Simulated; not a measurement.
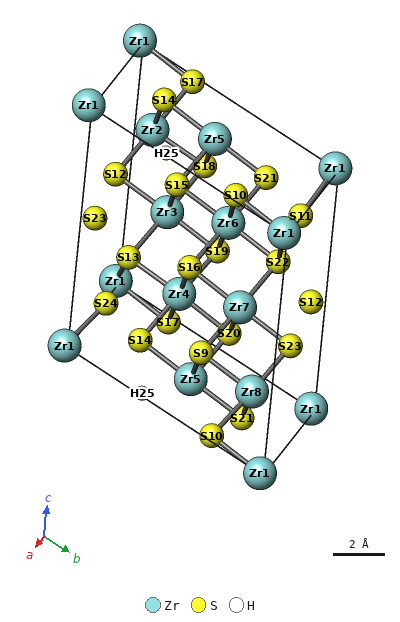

Fig. 1: The structure as given in the input (ball-and-stick view of the cell of the calculation, seen slightly off an axis; atoms are numbered from 1 in the order of the input). Near neighbours in the crystal (not all of them lie inside the picture): Zr has 6 S at 2.48 to 2.71 Å; S has 3 Zr at 2.48 to 2.61 Å; S has 1 H at 1.36 Å and 3 Zr at 2.71 Å; H has 1 S at 1.36 Å.

Nudged elastic band, with input and output: Zr$_{8}$HS$_{16}$ (charge +1) (part 1 of 3)

System: Zr$_{8}$HS$_{16}$ (defect cell, 25 atoms in the cell, total charge +1).
Method: DFT PBE, scalar-relativistic, plane waves, PAW, no spin polarisation.

The structure derives from a Materials Project entry. It belongs to a series of runs on one base structure; here: climbing-image band for the jump of H by 2.44 A. Figures and captions count atoms from 1; the log counts them from 0 in places.

**The program's output**
```
Warning: neb: disabling space-group detection — the band's intermediate images generally break the endpoint symmetry, so no spatial operation reduces the k-mesh or symmetrises the density, except that a semilocal band can use its path's symmetry ahead of convergence; time reversal is kept, so that k and −k are solved as one point where they differ and the mesh holds both, and exact exchange and, on two spinor components, a DFT+U term hold to it where the run has them: on two components no moment then forms, and a state that bears one, which a typed moment (crystal.atoms[].spin; refused beside efield: under a hybrid functional) reaches, can lie lower, under hf by electronvolts; crystal.symmetry.detect: false (a key that needs symmetry detection or time reversal refuses this as the deck is read) with time_reversal: false beside it drops time reversal too
Engine: dft, aarch64-unknown-linux-gnu
Pseudopotentials: kind: paw
Pseudopotential: Zr, paw, valence charge 12, recommended cutoff 420 eV (normal), Zr.paw
Pseudopotential: S, paw, valence charge 6, recommended cutoff 420 eV (normal), S.paw
Pseudopotential: H, paw, valence charge 1, recommended cutoff 420 eV (normal), H.paw
Functional definition: PBE
  parameter kappa = 0.804
  parameter beta = 0.06672455060314922
  exchange = pbe_x(kappa = kappa, mu = beta*pi^2/3)
  correlation = pbe_c(beta = beta)
parallel-image band execution: 4 concurrent image workers
NEB image 0
Crystal: 25 atoms, lattice volume = 635.853 Å³
Basis set: ecut = 420 eV, 12415 PW (Γ), exchange–correlation on 128×128×144 points (8 copies of the dense FFT grid, shifted against one another)
Bands: 121, of which v1, the nominal top of the filled ones, is band 96 counted from 1 (95 counted from 0)
Symmetry: 1 space group operations
k-points: 4 of 8 (time reversal used)
Non-local potential: Zr, projectors of the file, l = 0: 3, l = 1: 2, l = 2: 2, l = 3: 2
Non-local potential: S, projectors of the file, l = 0: 2, l = 1: 2, l = 2: 2
Non-local potential: H, projectors of the file, l = 0: 2, l = 1: 1
PAW form: soft (Blöchl's): semilocal exchange-correlation on the pseudo side does not see the compensation charge
PAW one-centre angular grid: Zr, 590 points (default); XC on 64 Gauss nodes
PAW one-centre angular grid: S, 110 points (default); XC on 64 Gauss nodes
PAW one-centre angular grid: H, 110 points (default); XC on 64 Gauss nodes
Initial density: superposition of atomic densities (neutral atoms scaled as one to the charged cell's electrons: chi_scale 0, normalization atom), corrected by the library's trained network
Initial wavefunctions: pseudopotential atomic-orbital guess
Functional: x = pbe(κ = 0.804, μ = 0.2195149727645171), c = pbe(β = 0.06672455060314922)
SCF iter   1: F=—  HF=-47963.042488 eV  |F-HF|=—  |Δ(HF+E_count)|=         —  Δρ=7.77e-3  dr2=1.34e0  ethr=1.77e-3  ⟨swp⟩=6.0  Hψ=1873  notcnv=0  defer=18
preconditioner: auto → Resta (q_TF=auto, 2.235 Å⁻¹)  ε∞=6.5  [insulator: Δε(μ)=1.403 eV  Ē_g=7.127 eV  σ=0.020 eV  W_gap=1.00  n_scr=120 (ndim 8)  ℏωp=16.7 eV  f_vac=0.141  D(μ)=0.00/eV (n_scr^D=0)  ε∞_Penn≈6.5]
SCF iter   2: F=—  HF=-47962.776416 eV  |F-HF|=—  |Δ(HF+E_count)|=   2.66e-1  Δρ=2.27e-3  dr2=7.56e-2  ethr=6.99e-4  ⟨swp⟩=3.0  Hψ=779  notcnv=0  defer=69
SCF iter   3: F=—  HF=-47962.760969 eV  |F-HF|=—  |Δ(HF+E_count)|=   1.54e-2  Δρ=9.54e-4  dr2=1.95e-2  ethr=3.94e-5  ⟨swp⟩=2.0  Hψ=638  notcnv=0  defer=69
SCF iter   4: F=—  HF=-47962.756484 eV  |F-HF|=—  |Δ(HF+E_count)|=   4.49e-3  Δρ=2.80e-4  dr2=1.41e-3  ethr=1.02e-5  ⟨swp⟩=2.0  Hψ=697  notcnv=0  defer=69
SCF iter   5: F=—  HF=-47962.756566 eV  |F-HF|=—  |Δ(HF+E_count)|=   8.15e-5  Δρ=8.82e-5  dr2=1.34e-4  ethr=7.32e-7  ⟨swp⟩=2.0  Hψ=605  notcnv=0  defer=69
SCF iter   6: F=—  HF=-47962.756648 eV  |F-HF|=—  |Δ(HF+E_count)|=   8.20e-5  Δρ=4.33e-5  dr2=3.38e-5  ethr=7.00e-8  ⟨swp⟩=2.0  Hψ=636  notcnv=0  defer=69
SCF iter   7: F=—  HF=-47962.757216 eV  |F-HF|=—  |Δ(HF+E_count)|=   5.69e-4  Δρ=1.31e-5  dr2=1.90e-6  ethr=1.76e-8  ⟨swp⟩=2.0  Hψ=672  notcnv=0  defer=69
SCF iter   8: F=—  HF=-47962.757220 eV  |F-HF|=—  |Δ(HF+E_count)|=   3.31e-6  Δρ=3.96e-6  dr2=1.57e-7  ethr=9.87e-10  ⟨swp⟩=2.0  Hψ=671  notcnv=0  defer=69
SCF iter   9: F=-47962.757220 eV  HF=-47962.757220 eV  |F-HF|=6.40e-9  |Δ(HF+E_count)|=   4.65e-7  Δρ=1.38e-6  dr2=2.22e-8  ethr=5.21e-11  ⟨swp⟩=4.0  Hψ=1524  notcnv=0
SCF 1 converged in 9 iterations: F = -47962.757220 eV  dr2 = 2.22e-8
  greatest PAW one-centre occupation: 0.995 electrons in one spin orbital (limit 2), on the Zr atom at site 3 (counted from 0), in its partial waves of l = 0
NSCF: frozen V_eff on 4 k-points
NEB image 6
SCF iter   1: F=—  HF=-47963.042572 eV  |F-HF|=—  |Δ(HF+E_count)|=         —  Δρ=7.77e-3  dr2=1.34e0  ethr=1.77e-3  ⟨swp⟩=6.0  Hψ=1873  notcnv=0  defer=18
SCF iter   2: F=—  HF=-47962.776427 eV  |F-HF|=—  |Δ(HF+E_count)|=   2.66e-1  Δρ=2.27e-3  dr2=7.56e-2  ethr=6.99e-4  ⟨swp⟩=3.0  Hψ=779  notcnv=0  defer=69
SCF iter   3: F=—  HF=-47962.760971 eV  |F-HF|=—  |Δ(HF+E_count)|=   1.55e-2  Δρ=9.54e-4  dr2=1.95e-2  ethr=3.94e-5  ⟨swp⟩=2.0  Hψ=638  notcnv=0  defer=69
SCF iter   4: F=—  HF=-47962.756471 eV  |F-HF|=—  |Δ(HF+E_count)|=   4.50e-3  Δρ=2.80e-4  dr2=1.40e-3  ethr=1.02e-5  ⟨swp⟩=2.0  Hψ=698  notcnv=0  defer=69
SCF iter   5: F=—  HF=-47962.756555 eV  |F-HF|=—  |Δ(HF+E_count)|=   8.42e-5  Δρ=8.81e-5  dr2=1.34e-4  ethr=7.31e-7  ⟨swp⟩=2.0  Hψ=605  notcnv=0  defer=69
SCF iter   6: F=—  HF=-47962.756656 eV  |F-HF|=—  |Δ(HF+E_count)|=   1.01e-4  Δρ=4.33e-5  dr2=3.37e-5  ethr=6.97e-8  ⟨swp⟩=2.0  Hψ=636  notcnv=0  defer=69
SCF iter   7: F=—  HF=-47962.757216 eV  |F-HF|=—  |Δ(HF+E_count)|=   5.60e-4  Δρ=1.30e-5  dr2=1.88e-6  ethr=1.76e-8  ⟨swp⟩=2.0  Hψ=672  notcnv=0  defer=69
SCF iter   8: F=—  HF=-47962.757220 eV  |F-HF|=—  |Δ(HF+E_count)|=   3.30e-6  Δρ=3.96e-6  dr2=1.57e-7  ethr=9.79e-10  ⟨swp⟩=2.0  Hψ=671  notcnv=0  defer=69
SCF iter   9: F=-47962.757220 eV  HF=-47962.757220 eV  |F-HF|=6.70e-9  |Δ(HF+E_count)|=   4.62e-7  Δρ=1.38e-6  dr2=2.19e-8  ethr=5.21e-11  ⟨swp⟩=4.0  Hψ=1524  notcnv=0
SCF 2 converged in 9 iterations: F = -47962.757220 eV  dr2 = 2.19e-8
[... from here on the iterations of each SCF are left out, up to the last one ...]
NSCF: frozen V_eff on 4 k-points
NEB end point (image 0): max|allowed force component| = 3.838e-3 eV/Å (the criterion of neb.relax_end_points is 1.000e-2)
NEB end point (image 6): max|allowed force component| = 3.838e-3 eV/Å (the criterion of neb.relax_end_points is 1.000e-2)
NEB image 1
preconditioner: auto → Resta (q_TF=auto, 2.235 Å⁻¹)  ε∞=6.5  [insulator: Δε(μ)=1.384 eV  Ē_g=7.078 eV  σ=0.020 eV  W_gap=1.00  n_scr=120 (ndim 8)  ℏωp=16.7 eV  f_vac=0.139  D(μ)=0.00/eV (n_scr^D=0)  ε∞_Penn≈6.5]
SCF 3 converged in 9 iterations: F = -47962.279057 eV  dr2 = 2.42e-8
NEB image 2
preconditioner: auto → Resta (q_TF=auto, 2.235 Å⁻¹)  ε∞=6.6  [insulator: Δε(μ)=1.342 eV  Ē_g=7.018 eV  σ=0.020 eV  W_gap=1.00  n_scr=120 (ndim 8)  ℏωp=16.7 eV  f_vac=0.138  D(μ)=0.00/eV (n_scr^D=0)  ε∞_Penn≈6.6]
SCF 4 converged in 9 iterations: F = -47961.372563 eV  dr2 = 3.89e-8
NEB image 3
preconditioner: auto → Resta (q_TF=auto, 2.235 Å⁻¹)  ε∞=6.7  [insulator: Δε(μ)=1.284 eV  Ē_g=6.995 eV  σ=0.020 eV  W_gap=1.00  n_scr=120 (ndim 8)  ℏωp=16.7 eV  f_vac=0.137  D(μ)=0.00/eV (n_scr^D=0)  ε∞_Penn≈6.7]
SCF 5 converged in 9 iterations: F = -47960.936671 eV  dr2 = 5.84e-8
NEB image 4
SCF 6 converged in 9 iterations: F = -47961.372563 eV  dr2 = 3.83e-8
NEB image 5
SCF 7 converged in 9 iterations: F = -47962.279057 eV  dr2 = 2.41e-8
NEB iter   1: max|band force component| = 2.951e0 eV/Å  barrier→ = 1.8205 eV  barrier← = 1.8205 eV  Δτ_max = 0.1981 Å  (63 SCF iters)
NEB image 1
Initial density: handed on by an earlier stage of this run
Initial wavefunctions: those handed on with the density
preconditioner: auto → Resta (q_TF=auto, 2.235 Å⁻¹)  ε∞=6.3  [insulator: Δε(μ)=1.526 eV  Ē_g=7.261 eV  σ=0.020 eV  W_gap=1.00  n_scr=120 (ndim 8)  ℏωp=16.7 eV  f_vac=0.142  D(μ)=0.00/eV (n_scr^D=0)  ε∞_Penn≈6.3]
SCF 8 converged in 9 iterations: F = -47962.625638 eV  dr2 = 1.37e-8
NEB image 2
preconditioner: auto → Resta (q_TF=auto, 2.235 Å⁻¹)  ε∞=6.4  [insulator: Δε(μ)=1.454 eV  Ē_g=7.179 eV  σ=0.020 eV  W_gap=1.00  n_scr=120 (ndim 8)  ℏωp=16.7 eV  f_vac=0.138  D(μ)=0.00/eV (n_scr^D=0)  ε∞_Penn≈6.4]
SCF 9 converged in 9 iterations: F = -47961.840223 eV  dr2 = 1.58e-8
NEB image 3
preconditioner: auto → Resta (q_TF=auto, 2.235 Å⁻¹)  ε∞=6.4  [insulator: Δε(μ)=1.332 eV  Ē_g=7.143 eV  σ=0.020 eV  W_gap=1.00  n_scr=120 (ndim 8)  ℏωp=16.7 eV  f_vac=0.138  D(μ)=0.00/eV (n_scr^D=0)  ε∞_Penn≈6.4]
SCF 10 converged in 9 iterations: F = -47961.326220 eV  dr2 = 1.36e-8
NEB image 4
SCF 11 converged in 9 iterations: F = -47961.840231 eV  dr2 = 1.57e-8
NEB image 5
SCF 12 converged in 9 iterations: F = -47962.625638 eV  dr2 = 1.38e-8
NEB iter   2: max|band force component| = 1.848e0 eV/Å  barrier→ = 1.4310 eV  barrier← = 1.4310 eV  Δτ_max = 0.2000 Å  (45 SCF iters)
[... from here on the SCF iterations and repeated set-up lines of each step are left out, up to the last step ...]
NEB image 1
SCF 13 converged in 8 iterations: F = -47962.671681 eV  dr2 = 3.86e-8
NEB image 2
SCF 14 converged in 9 iterations: F = -47962.270418 eV  dr2 = 2.63e-8
NEB image 3
SCF 15 converged in 9 iterations: F = -47961.500085 eV  dr2 = 8.13e-9
NEB image 4
SCF 16 converged in 9 iterations: F = -47962.270420 eV  dr2 = 2.63e-8
NEB image 5
SCF 17 converged in 8 iterations: F = -47962.671682 eV  dr2 = 3.86e-8
NEB iter   3: max|band force component| = 1.218e0 eV/Å  barrier→ = 1.2571 eV  barrier← = 1.2571 eV  Δτ_max = 0.0776 Å  (43 SCF iters)
NEB image 1
SCF 18 converged in 7 iterations: F = -47962.698853 eV  dr2 = 5.01e-8
NEB image 2
SCF 19 converged in 8 iterations: F = -47962.361407 eV  dr2 = 3.68e-8
NEB image 3
SCF 20 converged in 8 iterations: F = -47961.569660 eV  dr2 = 4.91e-8
NEB image 4
SCF 21 converged in 8 iterations: F = -47962.361406 eV  dr2 = 3.84e-8
NEB image 5
SCF 22 converged in 7 iterations: F = -47962.698853 eV  dr2 = 4.93e-8
NEB iter   4: max|band force component| = 3.478e-1 eV/Å  barrier→ = 1.1876 eV  barrier← = 1.1876 eV  CI = image 3  Δτ_max = 0.0703 Å  (38 SCF iters)
NEB image 1
SCF 23 converged in 7 iterations: F = -47962.686308 eV  dr2 = 3.18e-8
NEB image 2
SCF 24 converged in 8 iterations: F = -47962.432171 eV  dr2 = 7.41e-8
NEB image 3
SCF 25 converged in 7 iterations: F = -47961.595959 eV  dr2 = 6.74e-8
NEB image 4
SCF 26 converged in 8 iterations: F = -47962.432172 eV  dr2 = 7.44e-8
NEB image 5
SCF 27 converged in 7 iterations: F = -47962.686310 eV  dr2 = 3.16e-8
NEB iter   5: max|band force component| = 1.934e-1 eV/Å  barrier→ = 1.1613 eV  barrier← = 1.1613 eV  CI = image 3  Δτ_max = 0.0398 Å  (37 SCF iters)
NEB image 1
SCF 28 converged in 8 iterations: F = -47962.681785 eV  dr2 = 3.24e-8
NEB image 2
SCF 29 converged in 7 iterations: F = -47962.427108 eV  dr2 = 2.93e-8
NEB image 3
SCF 30 converged in 7 iterations: F = -47961.606991 eV  dr2 = 4.22e-8
NEB image 4
SCF 31 converged in 7 iterations: F = -47962.427104 eV  dr2 = 2.88e-8
NEB image 5
SCF 32 converged in 8 iterations: F = -47962.681785 eV  dr2 = 3.27e-8
NEB iter   6: max|band force component| = 1.098e-1 eV/Å  barrier→ = 1.1502 eV  barrier← = 1.1502 eV  CI = image 3  Δτ_max = 0.0335 Å  (37 SCF iters)
NEB image 1
SCF 33 converged in 7 iterations: F = -47962.678583 eV  dr2 = 3.14e-8
NEB image 2
SCF 34 converged in 7 iterations: F = -47962.427190 eV  dr2 = 3.81e-8
NEB image 3
SCF 35 converged in 7 iterations: F = -47961.608999 eV  dr2 = 9.50e-8
NEB image 4
SCF 36 converged in 7 iterations: F = -47962.427197 eV  dr2 = 3.80e-8
NEB image 5
SCF 37 converged in 7 iterations: F = -47962.678584 eV  dr2 = 3.13e-8
NEB iter   7: max|band force component| = 1.130e-1 eV/Å  barrier→ = 1.1482 eV  barrier← = 1.1482 eV  CI = image 3  Δτ_max = 0.0168 Å  (35 SCF iters)
NEB image 1
SCF 38 converged in 6 iterations: F = -47962.678687 eV  dr2 = 2.57e-8
NEB image 2
SCF 39 converged in 7 iterations: F = -47962.427385 eV  dr2 = 2.40e-8
NEB image 3
SCF 40 converged in 7 iterations: F = -47961.611627 eV  dr2 = 2.29e-8
NEB image 4
SCF 41 converged in 7 iterations: F = -47962.427383 eV  dr2 = 2.42e-8
NEB image 5
SCF 42 converged in 6 iterations: F = -47962.678686 eV  dr2 = 2.58e-8
NEB iter   8: max|band force component| = 5.872e-2 eV/Å  barrier→ = 1.1456 eV  barrier← = 1.1456 eV  CI = image 3  Δτ_max = 0.0080 Å  (33 SCF iters)
NEB image 1
preconditioner: auto → Resta (q_TF=auto, 2.235 Å⁻¹)  ε∞=6.2  [insulator: Δε(μ)=1.533 eV  Ē_g=7.275 eV  σ=0.020 eV  W_gap=1.00  n_scr=120 (ndim 8)  ℏωp=16.7 eV  f_vac=0.145  D(μ)=0.00/eV (n_scr^D=0)  ε∞_Penn≈6.2]
SCF 43 converged in 6 iterations: F = -47962.679517 eV  dr2 = 5.16e-8
NEB image 2
SCF 44 converged in 6 iterations: F = -47962.428621 eV  dr2 = 4.10e-8
NEB image 3
preconditioner: auto → Resta (q_TF=auto, 2.235 Å⁻¹)  ε∞=6.4  [insulator: Δε(μ)=1.460 eV  Ē_g=7.155 eV  σ=0.020 eV  W_gap=1.00  n_scr=120 (ndim 8)  ℏωp=16.7 eV  f_vac=0.141  D(μ)=0.00/eV (n_scr^D=0)  ε∞_Penn≈6.4]
SCF 45 converged in 5 iterations: F = -47961.612490 eV  dr2 = 7.47e-8
NEB image 4
SCF 46 converged in 6 iterations: F = -47962.428622 eV  dr2 = 4.08e-8
NEB image 5
iter 1 solved again at ethr=1.16e-6 eV; its pass at ethr=3.10e-3 eV (dr2=2.23e-3 eV) is discarded
SCF iter   1: F=—  HF=-47962.679555 eV  |F-HF|=—  |Δ(HF+E_count)|=         —  Δρ=5.79e-4  dr2=2.39e-3  ethr=1.16e-6  ⟨swp⟩=3.0  Hψ=1652  notcnv=0
SCF iter   2: F=—  HF=-47962.679046 eV  |F-HF|=—  |Δ(HF+E_count)|=   5.09e-4  Δρ=2.76e-4  dr2=4.04e-4  ethr=1.16e-6  ⟨swp⟩=2.8  Hψ=700  notcnv=0
SCF iter   3: F=—  HF=-47962.678951 eV  |F-HF|=—  |Δ(HF+E_count)|=   9.52e-5  Δρ=4.91e-5  dr2=1.33e-5  ethr=2.10e-7  ⟨swp⟩=2.0  Hψ=681  notcnv=0
SCF iter   4: F=—  HF=-47962.679517 eV  |F-HF|=—  |Δ(HF+E_count)|=   5.66e-4  Δρ=1.25e-5  dr2=1.72e-6  ethr=6.90e-9  ⟨swp⟩=2.0  Hψ=737  notcnv=0
SCF iter   5: F=—  HF=-47962.679517 eV  |F-HF|=—  |Δ(HF+E_count)|=   2.26e-7  Δρ=4.04e-6  dr2=2.72e-7  ethr=8.97e-10  ⟨swp⟩=2.0  Hψ=676  notcnv=0
SCF iter   6: F=-47962.679517 eV  HF=-47962.679517 eV  |F-HF|=7.81e-9  |Δ(HF+E_count)|=   5.50e-8  Δρ=1.76e-6  dr2=5.07e-8  ethr=5.21e-11  ⟨swp⟩=4.0  Hψ=1524  notcnv=0
SCF 47 converged in 6 iterations: F = -47962.679517 eV  dr2 = 5.07e-8
NEB image 1
NSCF: frozen V_eff on 4 k-points
NEB image 2
NSCF: frozen V_eff on 4 k-points
NEB image 4
NSCF: frozen V_eff on 4 k-points
NEB image 5
NSCF: frozen V_eff on 4 k-points
NEB image 3
NSCF: frozen V_eff on 4 k-points
the band table was solved once a step of the walk had ended and its energy, with any forces and stress, was formed, with the checks that follow a solve (1934 applications of the Hamiltonian). They found nothing against the state; the energy, forces and stress were not computed again (output.eigenvalues in the input reference)
NEB iter   9: max|band force component| = 4.904e-2 eV/Å  barrier→ = 1.1447 eV  barrier← = 1.1447 eV  CI = image 3  Δτ_max = 0.0000 Å  (29 SCF iters)
```

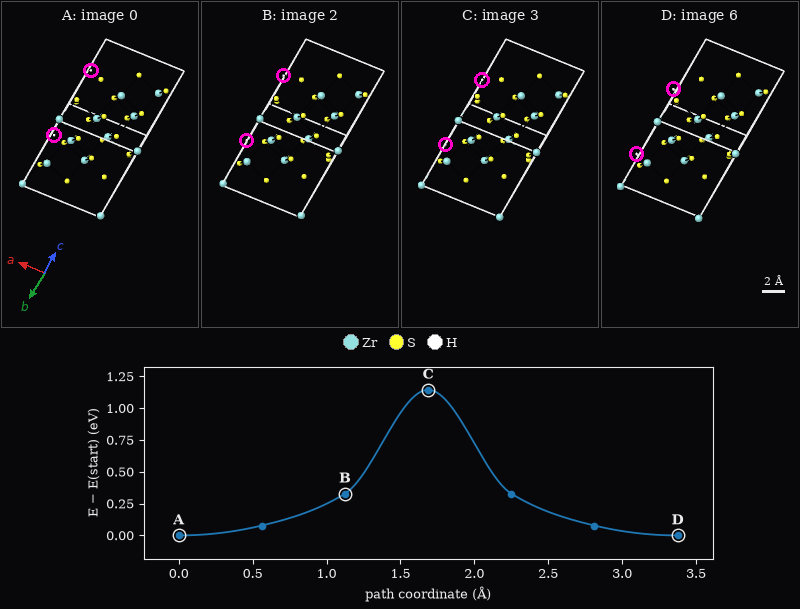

Fig. 2: Images of the last band (counted from 0; ball-and-stick, reduced simulation cell, seen at an oblique angle), with the moving atom and its periodic copies ringed, above the energy along the path; the line is a cubic interpolation that uses the forces. The highest image is number 3, 1.145 eV above the start and 1.145 eV above the end (the climbing image); start and end have the same energy. The path is 3.37 Å long, and H25 moves most (2.44 Å). The band converged in 9 iterations.

Run time: the PBE path search behind this (25 atoms in its input) took 11 min (wall time) on 4 threads of Arm Neoverse V2, with a peak memory of 3.2 GiB. Launch command: `dft run input.yaml --threads 4 --pin off --max-ram 8192MiB --backend cpu --events-out ev --progress --plain --runs-dir out`. The host was shared, so the time is rough. The program was a development build.
